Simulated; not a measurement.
# Al$_{8}$As$_{8}$HC: geometry relaxation (part 3 of 3)

The same run, continued: Al$_{8}$As$_{8}$HC (slab, 18 atoms in the cell); DFT PBE+D3(BJ), scalar-relativistic, plane waves, PAW, spin-polarised; cutoff 420 eV, 4×5×1 k-mesh, Gaussian smearing of 0.05 eV, collinear spins. The structure derives from an entry of the Crystallography Open Database. The input holds or restrains some coordinates. It belongs to a series of runs on one base structure; here: CH put at a top As site.

Geometry of the input (Å; fractional positions):
```
8.0104  0.0000  0.0000
0.0000  5.6642  0.0000
0.0000  0.0000  26.1078
Al 0.2500  0.5000  0.3256
Al 0.7500  0.5000  0.3256
As 0.5000  0.2500  0.3256
As 0.0000  0.2500  0.3256
Al 0.5000  0.0000  0.4023
Al 0.0000  0.0000  0.4023
As 0.7500  0.7500  0.4023
As 0.2500  0.7500  0.4023
Al 0.7500  0.5027  0.4828
Al 0.2500  0.5027  0.4828
As 0.0000  0.2539  0.4794
As 0.5000  0.2539  0.4794
Al 0.0000  -0.0737  0.5383
Al 0.5000  -0.0737  0.5383
As 0.2500  0.7171  0.5649
As 0.7500  0.7171  0.5649
C  0.7500  0.7171  0.6399
H  0.7500  0.7171  0.6821
```

Output, continued
```
  k-point 1 ↑: bands = ["-36.7036", "-36.6940", "-36.6868", "-36.6457", "-36.6372", "-36.4301", "-36.4299", "-36.4188", "-36.4184", "-36.4136", "-36.4135", "-36.3989", "-36.3977", "-36.3921", "-36.3918", "-36.3655", "-36.3563", "-36.3557", "-36.3525", "-36.3458", "-36.3425", "-36.3368", "-36.3302", "-36.3239", "-36.3166", "-36.2069", "-36.1987", "-36.1866", "-36.1782", "-36.1708", "-35.7909", "-35.7899", "-35.7867", "-35.7863", "-35.7214", "-35.7214", "-35.7022", "-35.7019", "-35.6871", "-35.6865", "-14.0087", "-13.1879", "-12.4216", "-12.2485", "-12.1209", "-11.8982", "-11.6156", "-11.1939", "-10.4543", "-7.0789", "-7.0504", "-6.8924", "-6.8073", "-6.5388", "-6.4846", "-5.9257", "-5.0786", "-4.6477", "-4.2987", "-4.2237", "-4.1386", "-4.0692", "-3.7853", "-3.7412", "-3.6103", "-3.4736", "-3.4145", "-3.1348", "-2.8460", "-2.5283", "-2.0543", "-1.9760", "-1.8368", "-1.7581", "-1.3635", "-0.6776", "-0.4598", "-0.4217", "0.0728", "0.4898", "0.8850", "0.9566", "1.0940", "1.2376", "1.3624", "1.5796", "1.6766", "2.1660", "2.3843", "2.5503", "2.7075", "2.8861", "2.9955"]
  k-point 2 ↑: bands = ["-36.7036", "-36.6940", "-36.6868", "-36.6457", "-36.6372", "-36.4301", "-36.4299", "-36.4188", "-36.4184", "-36.4136", "-36.4135", "-36.3989", "-36.3977", "-36.3921", "-36.3918", "-36.3655", "-36.3563", "-36.3557", "-36.3525", "-36.3458", "-36.3425", "-36.3368", "-36.3302", "-36.3239", "-36.3166", "-36.2069", "-36.1987", "-36.1866", "-36.1782", "-36.1708", "-35.7909", "-35.7899", "-35.7867", "-35.7863", "-35.7214", "-35.7214", "-35.7022", "-35.7019", "-35.6871", "-35.6865", "-13.9351", "-12.9248", "-12.5488", "-12.2039", "-12.1358", "-11.9740", "-11.7883", "-11.1669", "-10.5714", "-7.4345", "-7.1942", "-6.9827", "-6.8225", "-6.6157", "-6.4675", "-5.6270", "-5.4048", "-4.7470", "-4.6240", "-4.3761", "-4.2042", "-3.8441", "-3.4523", "-3.4024", "-3.3202", "-3.2055", "-3.0426", "-3.0249", "-2.8082", "-2.7423", "-2.3103", "-1.9783", "-1.9274", "-1.6831", "-1.2852", "-0.7149", "-0.5485", "0.0677", "0.2878", "0.5062", "1.1243", "1.2981", "1.3030", "1.6542", "1.7421", "1.9829", "2.0338", "2.2309", "2.5654", "2.7305", "2.7517", "2.9054", "3.1349"]
  k-point 8 ↓: bands = ["-36.7051", "-36.6919", "-36.6879", "-36.6433", "-36.6404", "-36.4280", "-36.4280", "-36.4173", "-36.4173", "-36.4118", "-36.4118", "-36.3975", "-36.3974", "-36.3908", "-36.3908", "-36.3655", "-36.3564", "-36.3543", "-36.3526", "-36.3446", "-36.3412", "-36.3374", "-36.3306", "-36.3246", "-36.3174", "-36.2055", "-36.1968", "-36.1848", "-36.1767", "-36.1691", "-35.7907", "-35.7907", "-35.7869", "-35.7868", "-35.7209", "-35.7209", "-35.7019", "-35.7019", "-35.6864", "-35.6864", "-13.5806", "-12.6662", "-12.5894", "-12.3128", "-12.3010", "-12.0158", "-11.5151", "-11.5122", "-10.1662", "-7.0068", "-6.9154", "-6.4561", "-6.4544", "-6.1394", "-5.9449", "-5.7862", "-5.7720", "-5.0470", "-4.7706", "-4.5732", "-4.4630", "-4.2634", "-3.9886", "-3.8881", "-3.6095", "-3.4446", "-3.2180", "-3.0813", "-2.8810", "-2.8266", "-2.7036", "-1.7978", "-1.7721", "-1.1822", "-0.5850", "-0.5098", "0.1119", "0.5035", "0.5747", "1.0771", "1.6532", "1.6904", "1.8830", "2.0744", "2.1299", "2.4033", "2.6431", "2.8581", "2.9305", "3.0514", "3.2470", "3.2609", "3.4839"]
--- Relaxed structure (21 steps of the walk, 21 accepted, 0 SCFs on fresh bases) ---
  F+E_penalty+E_count = -43417.72515076 eV   max|allowed force component| = 2.153e-2 eV/Å
  atoms:
    - { symbol: Al, position: [0.24999999999999997, 0.5000000000000001, 0.3255733103] }
    - { symbol: Al, position: [0.7499999999999999, 0.5000000000000001, 0.3255733103] }
    - { symbol: As, position: [0.49999999999999994, 0.25000000000000006, 0.3255733103] }
    - { symbol: As, position: [0.0, 0.25000000000000006, 0.3255733103] }
    - { symbol: Al, position: [0.49999999999999994, 0.0, 0.4022782697] }
    - { symbol: Al, position: [0.0, 0.0, 0.4022782697] }
    - { symbol: As, position: [0.7499999999999999, 0.7500000000000001, 0.4022782697] }
    - { symbol: As, position: [0.24999999999999997, 0.7500000000000001, 0.4022782697] }
    - { symbol: Al, position: [0.7499999999999999, 0.5037550124137795, 0.48112265208922206] }
    - { symbol: Al, position: [0.24999999999999997, 0.506476291827787, 0.48305160565963645] }
    - { symbol: As, position: [0.00036721295223111385, 0.2528013972207219, 0.48020225332330035] }
    - { symbol: As, position: [0.49963278704776887, 0.2528013972207219, 0.48020225332330035] }
    - { symbol: Al, position: [0.014263922418037707, -0.06816893746216172, 0.5405087484836218] }
    - { symbol: Al, position: [0.48573607758196224, -0.06816893746216172, 0.5405087484836218] }
    - { symbol: As, position: [0.24999999999999997, 0.7020095491991728, 0.5685682143777913] }
    - { symbol: As, position: [0.7499999999999999, 0.7369966452671428, 0.5620283245502958] }
    - { symbol: C, position: [0.7499999999999999, 0.49003070907960644, 0.6119728141166563] }
    - { symbol: H, position: [0.7499999999999999, 0.31667388127455853, 0.5912831481677602] }
--- Löwdin populations: 18 sites ---
  site symbol       q [e]    m [muB]
     0     Al      2.4873    -0.0085
     1     Al      2.5159    -0.0586
     2     As     15.4440     0.0035
     3     As     15.4440     0.0035
     4     Al      2.6129     0.0008
     5     Al      2.6129     0.0008
     6     As     15.3276     0.0072
     7     As     15.3369    -0.0013
     8     Al      2.6485    -0.0061
     9     Al      2.6339     0.0057
    10     As     15.3316     0.0103
    11     As     15.3316     0.0103
    12     Al      2.5276     0.0576
    13     Al      2.5276     0.0576
    14     As     15.2744     0.0161
    15     As     14.8780    -0.0397
    16      C      4.5498     0.9370
    17      H      0.8450    -0.0167
  spilling = 0.004500 (of n_electrons = 149.000000)
```

File populations.tsv
```
# site	symbol	l	j	q_up	q_dn
# orbitals = lowdin
# n_electrons = 149.000000
# spilling = 0.004500
0	Al	0_3S	-	0.510791	0.514439
0	Al	1_3P	-	0.728607	0.733505
1	Al	0_3S	-	0.507001	0.525551
1	Al	1_3P	-	0.721618	0.761706
2	As	0_4S	-	0.780389	0.780166
2	As	1_4P	-	1.944652	1.941393
2	As	2_3D	-	4.998709	4.998713
3	As	0_4S	-	0.780389	0.780166
3	As	1_4P	-	1.944652	1.941393
3	As	2_3D	-	4.998709	4.998713
4	Al	0_3S	-	0.444924	0.445026
4	Al	1_3P	-	0.861916	0.861061
5	Al	0_3S	-	0.444924	0.445026
5	Al	1_3P	-	0.861916	0.861061
6	As	0_4S	-	0.744767	0.747907
6	As	1_4P	-	1.924364	1.914002
6	As	2_3D	-	4.998259	4.998270
7	As	0_4S	-	0.745112	0.745823
7	As	1_4P	-	1.924389	1.925012
7	As	2_3D	-	4.998301	4.998299
8	Al	0_3S	-	0.450010	0.453691
8	Al	1_3P	-	0.871212	0.873601
9	Al	0_3S	-	0.446137	0.445279
9	Al	1_3P	-	0.873663	0.868776
10	As	0_4S	-	0.737607	0.735102
10	As	1_4P	-	1.935151	1.927322
10	As	2_3D	-	4.998188	4.998182
11	As	0_4S	-	0.737607	0.735102
11	As	1_4P	-	1.935151	1.927322
11	As	2_3D	-	4.998188	4.998182
12	Al	0_3S	-	0.502598	0.478151
12	Al	1_3P	-	0.789987	0.756828
13	Al	0_3S	-	0.502598	0.478151
13	Al	1_3P	-	0.789987	0.756828
14	As	0_4S	-	0.811714	0.811391
14	As	1_4P	-	1.834953	1.819170
14	As	2_3D	-	4.998594	4.998592
15	As	0_4S	-	0.713895	0.719964
15	As	1_4P	-	1.707366	1.741380
15	As	2_3D	-	4.997874	4.997475
16	C	0_2S	-	0.768113	0.724100
16	C	1_2P	-	1.975315	1.082316
17	H	0_1S	-	0.414149	0.430847
```

Trajectory as extended XYZ (Å, eV, eV/Å), 6 of the 21 frames kept, from step=1 to step=21
```
18
Lattice="8.0104 0.0000 0.0000 0.0000 5.6642 0.0000 0.0000 0.0000 26.1078" Properties=species:S:1:pos:R:3:forces:R:3 step=1 energy=-43416.57403
Al    2.0026    2.8321    8.5000    0.0000  -1.0944   1.2418
Al    6.0078    2.8321    8.5000    0.0000  -0.9104   0.9461
As    4.0052    1.4161    8.5000   -0.0206   0.2054  -1.0757
As    0.0000    1.4161    8.5000    0.0206   0.2054  -1.0757
Al    4.0052    0.0000   10.5026   -0.0232   0.3968  -0.0822
Al    0.0000    0.0000   10.5026    0.0232   0.3968  -0.0822
As    6.0078    4.2481   10.5026    0.0000   0.3264   0.1964
As    2.0026    4.2481   10.5026    0.0000   0.2397   0.0458
Al    6.0078    2.8473   12.6043    0.0000  -0.4548  -0.7158
Al    2.0026    2.8473   12.6043    0.0000   0.1843  -0.0889
As    0.0000    1.4379   12.5172   -0.1245  -0.0216   0.1708
As    4.0052    1.4379   12.5172    0.1245  -0.0216   0.1708
Al    0.0000   -0.4176   14.0538    0.5958   0.1710  -0.2234
Al    4.0052   -0.4176   14.0538   -0.5958   0.1710  -0.2234
As    2.0026    4.0617   14.7473    0.0000  -0.0230   0.2041
As    6.0078    4.0617   14.7473    0.0000   0.3690   1.7551
C     6.0078    4.0617   16.7073    0.0000  -0.0897  -0.8799
H     6.0078    4.0617   17.8073    0.0000  -0.0503  -0.2838
18
Lattice="8.0104 0.0000 0.0000 0.0000 5.6642 0.0000 0.0000 0.0000 26.1078" Properties=species:S:1:pos:R:3:forces:R:3 step=5 energy=-43417.14137
Al    2.0026    2.8321    8.5000    0.0000  -1.1361   1.0894
Al    6.0078    2.8321    8.5000    0.0000  -0.9210   0.8234
As    4.0052    1.4161    8.5000    0.0032   0.2011  -1.0377
As    0.0000    1.4161    8.5000   -0.0032   0.2011  -1.0377
Al    4.0052    0.0000   10.5026   -0.0778   0.4618  -0.0382
Al    0.0000    0.0000   10.5026    0.0778   0.4618  -0.0382
As    6.0078    4.2481   10.5026    0.0000   0.3817   0.2121
As    2.0026    4.2481   10.5026    0.0000   0.4844   0.1305
Al    6.0078    2.8405   12.5605    0.0000   0.1847   0.0894
Al    2.0026    2.9598   12.6265    0.0000  -0.0491  -0.0784
As    0.0302    1.4860   12.5099    0.0652  -0.0064   0.0020
As    3.9750    1.4860   12.5099   -0.0652  -0.0064   0.0020
Al    0.2325   -0.3583   14.0013   -0.0993  -0.0675   0.0294
Al    3.7727   -0.3583   14.0013    0.0993  -0.0675   0.0294
As    2.0026    3.9798   14.9242    0.0000   0.0414  -0.0068
As    6.0078    4.4682   14.6411    0.0000  -0.1287   0.0205
C     6.0078    3.9336   16.3543    0.0000   0.0675   0.3392
H     6.0078    3.5361   17.3740    0.0000  -0.1025  -0.5307
18
Lattice="8.0104 0.0000 0.0000 0.0000 5.6642 0.0000 0.0000 0.0000 26.1078" Properties=species:S:1:pos:R:3:forces:R:3 step=9 energy=-43417.42190
Al    2.0026    2.8321    8.5000    0.0000  -1.1620   1.2234
Al    6.0078    2.8321    8.5000    0.0000  -0.9099   0.9832
As    4.0052    1.4161    8.5000   -0.0132   0.2376  -1.1138
As    0.0000    1.4161    8.5000    0.0132   0.2376  -1.1138
Al    4.0052    0.0000   10.5026   -0.0390   0.4760   0.0134
Al    0.0000    0.0000   10.5026    0.0390   0.4760   0.0134
As    6.0078    4.2481   10.5026    0.0000   0.3551  -0.0832
As    2.0026    4.2481   10.5026    0.0000   0.4079   0.0357
Al    6.0078    2.8809   12.5769    0.0000  -0.0362   0.0255
Al    2.0026    2.8987   12.5960    0.0000  -0.0560   0.0352
As    0.0085    1.4647   12.5183    0.0041  -0.0230  -0.0431
As    3.9967    1.4647   12.5183   -0.0041  -0.0230  -0.0431
Al    0.1923   -0.4133   13.9811   -0.0921   0.0694   0.0574
Al    3.8129   -0.4133   13.9811    0.0921   0.0694   0.0574
As    2.0026    3.9624   14.8771    0.0000  -0.0325  -0.0937
As    6.0078    4.4018   14.6828    0.0000   0.0318  -0.4322
C     6.0078    3.8304   16.3935    0.0000  -0.9978   1.4863
H     6.0078    2.8603   16.9885    0.0000   0.8805  -1.0082
18
Lattice="8.0104 0.0000 0.0000 0.0000 5.6642 0.0000 0.0000 0.0000 26.1078" Properties=species:S:1:pos:R:3:forces:R:3 step=13 energy=-43417.66520
Al    2.0026    2.8321    8.5000    0.0000  -1.1169   1.2905
Al    6.0078    2.8321    8.5000    0.0000  -0.9624   1.1719
As    4.0052    1.4161    8.5000   -0.0143   0.2706  -1.1758
As    0.0000    1.4161    8.5000    0.0143   0.2706  -1.1758
Al    4.0052    0.0000   10.5026   -0.0183   0.4348   0.0427
Al    0.0000    0.0000   10.5026    0.0183   0.4348   0.0427
As    6.0078    4.2481   10.5026    0.0000   0.3475  -0.1333
As    2.0026    4.2481   10.5026    0.0000   0.3829  -0.0416
Al    6.0078    2.8742   12.5963    0.0000   0.0357  -0.0451
Al    2.0026    2.8910   12.6065    0.0000   0.0287   0.0119
As    0.0071    1.4606   12.5142   -0.0299  -0.0001   0.0277
As    3.9981    1.4606   12.5142    0.0299  -0.0001   0.0277
Al    0.1230   -0.3422   14.0899    0.0381  -0.0042  -0.0012
Al    3.8822   -0.3422   14.0899   -0.0381  -0.0042  -0.0012
As    2.0026    4.0130   14.8338    0.0000  -0.0154   0.0030
As    6.0078    4.2925   14.7049    0.0000  -0.1397   0.1878
C     6.0078    3.4704   16.4186    0.0000   0.1694  -0.1421
H     6.0078    2.3637   16.3986    0.0000  -0.1318  -0.0893
18
Lattice="8.0104 0.0000 0.0000 0.0000 5.6642 0.0000 0.0000 0.0000 26.1078" Properties=species:S:1:pos:R:3:forces:R:3 step=17 energy=-43417.71810
Al    2.0026    2.8321    8.5000    0.0000  -1.1072   1.2907
Al    6.0078    2.8321    8.5000    0.0000  -0.9462   1.1900
As    4.0052    1.4161    8.5000   -0.0190   0.2532  -1.1733
As    0.0000    1.4161    8.5000    0.0190   0.2532  -1.1733
Al    4.0052    0.0000   10.5026   -0.0176   0.4441   0.0772
Al    0.0000    0.0000   10.5026    0.0176   0.4441   0.0772
As    6.0078    4.2481   10.5026    0.0000   0.3487  -0.2735
As    2.0026    4.2481   10.5026    0.0000   0.3257   0.0093
Al    6.0078    2.8604   12.5653    0.0000   0.0101   0.0117
Al    2.0026    2.8708   12.6114    0.0000  -0.0039  -0.0189
As   -0.0003    1.4372   12.5340    0.0212  -0.0025   0.0020
As    4.0054    1.4372   12.5340   -0.0212  -0.0025   0.0020
Al    0.1212   -0.3798   14.1043   -0.0200   0.0007   0.0036
Al    3.8839   -0.3798   14.1043    0.0200   0.0007   0.0036
As    2.0026    3.9777   14.8442    0.0000   0.0064   0.0058
As    6.0078    4.2044   14.6818    0.0000  -0.0354   0.0194
C     6.0078    2.9765   16.1356    0.0000  -0.1139  -0.0605
H     6.0078    1.9206   15.7593    0.0000   0.1251   0.0077
18
Lattice="8.0104 0.0000 0.0000 0.0000 5.6642 0.0000 0.0000 0.0000 26.1078" Properties=species:S:1:pos:R:3:forces:R:3 step=21 energy=-43417.72515
Al    2.0026    2.8321    8.5000    0.0000  -1.1022   1.2911
Al    6.0078    2.8321    8.5000    0.0000  -0.9435   1.2103
As    4.0052    1.4161    8.5000   -0.0199   0.2524  -1.1819
As    0.0000    1.4161    8.5000    0.0199   0.2524  -1.1819
Al    4.0052    0.0000   10.5026   -0.0135   0.4449   0.0871
Al    0.0000    0.0000   10.5026    0.0135   0.4449   0.0871
As    6.0078    4.2481   10.5026    0.0000   0.3414  -0.3061
As    2.0026    4.2481   10.5026    0.0000   0.3200  -0.0013
Al    6.0078    2.8534   12.5610    0.0000  -0.0050  -0.0006
Al    2.0026    2.8688   12.6114    0.0000  -0.0036   0.0046
As    0.0029    1.4319   12.5370   -0.0083  -0.0036  -0.0008
As    4.0023    1.4319   12.5370    0.0083  -0.0036  -0.0008
Al    0.1143   -0.3861   14.1115   -0.0013   0.0021  -0.0008
Al    3.8909   -0.3861   14.1115    0.0013   0.0021  -0.0008
As    2.0026    3.9763   14.8441    0.0000  -0.0020  -0.0007
As    6.0078    4.1745   14.6733    0.0000   0.0040  -0.0041
C     6.0078    2.7756   15.9773    0.0000  -0.0215  -0.0097
H     6.0078    1.7937   15.4371    0.0000   0.0207   0.0093
```

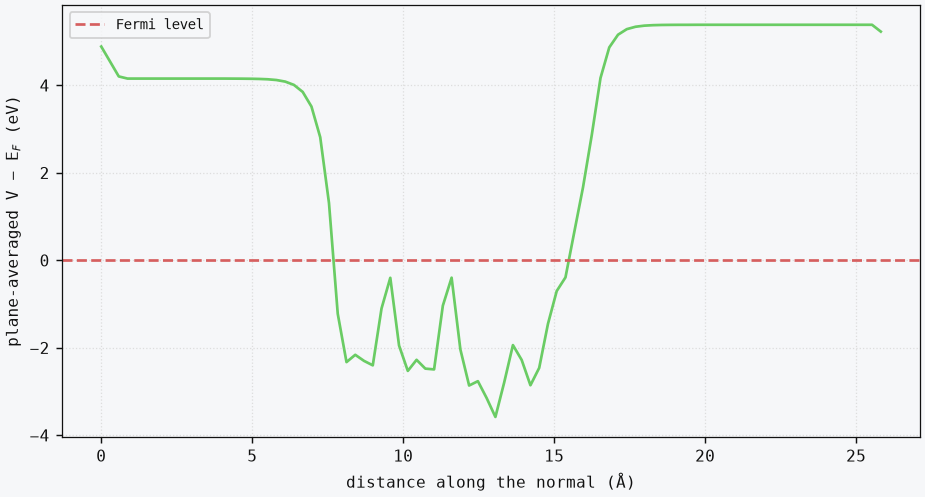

*Plane average of the electrostatic potential energy of an electron across the cell, from the Fermi level.*

The vacuum level lies 5.38 eV above the Fermi level on the upper side and 4.15 eV on the lower.

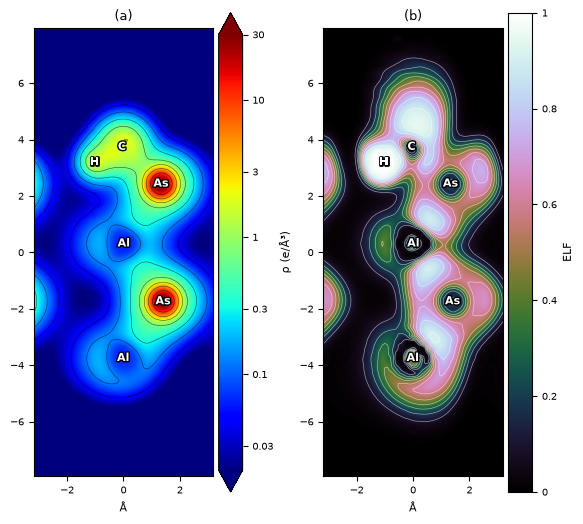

*(a) valence pseudo-density; (b) ELF on the (100) plane of the calculation cell, a cut from vacuum to vacuum.*

C–H (1.12 Å): ρ is about 1.8 e/Å³ halfway; the ELF climbs to about 1 towards the hydrogen, as it does in any bond to H; a covalent bond by its length. Al–As (2.45 Å): ρ at the midpoint is about 0.47 e/Å³; the ELF peaks at about 0.90 between the atoms, which marks localised, shared-pair bonding. Al–As (2.49 Å): ρ is about 0.44 e/Å³ halfway; the ELF peaks at about 0.90 between the atoms, which marks a shared electron pair. The density dies away to nearly zero in the vacuum. The fields are those of the smooth PAW valence density.

Cost: the PBE+D3(BJ) relaxation behind this (18 atoms in its input) took 12 min on 4 threads of Intel Xeon 6975P-C (Granite Rapids), with a peak memory of 3.3 GiB. Launch command: `dft run input.yaml --threads 4 --pin off --max-ram 10240MiB --backend cpu --events-out ev --progress --plain --runs-dir out`. The host was shared, and the program was a development build.
